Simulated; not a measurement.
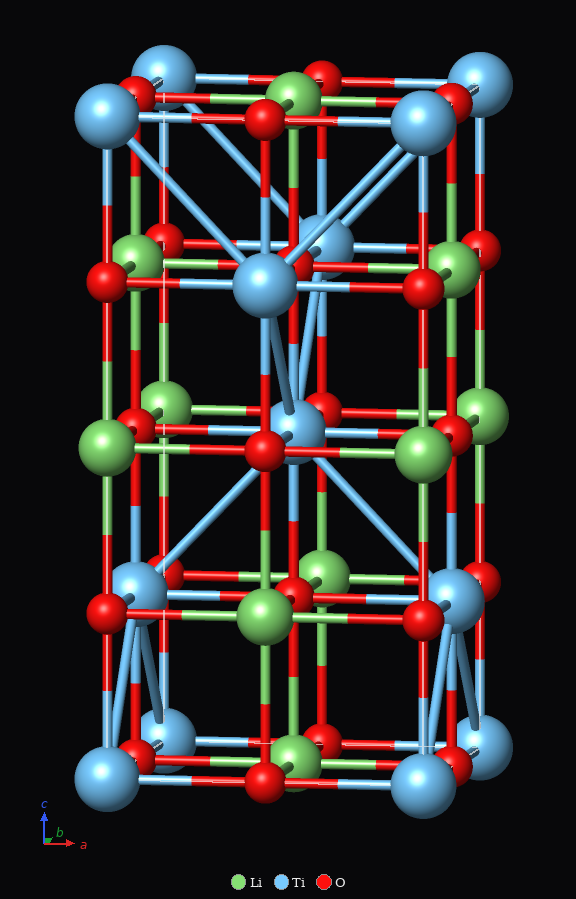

Crystal structure, ball-and-stick style, seen slightly off an axis. One conventional unit cell is outlined, and atoms on its boundary appear in each equivalent place.

Lattice: a = 4.046 Å, b = 4.046 Å, c = 8.415 Å, α = 90.00°, β = 90.00°, γ = 90.00°.

The composition is LiTiO2.

### What are the crystal system and the lattice centring?

Body-centred tetragonal.

### Identify the space group.

I4_1/amd (No. 141), with Li on 4b, Ti on 4a and O on 8e.

Origin of the cell: a structure listed in the Materials Project. Earlier steps of the study may have refined or changed the cell and positions. A calculation with the program used it as input.

Run time: the PBE single point behind this took 23 s of wall time on one thread of Intel Xeon Platinum 8259CL (Skylake/Cascade Lake). Shared host; development build.
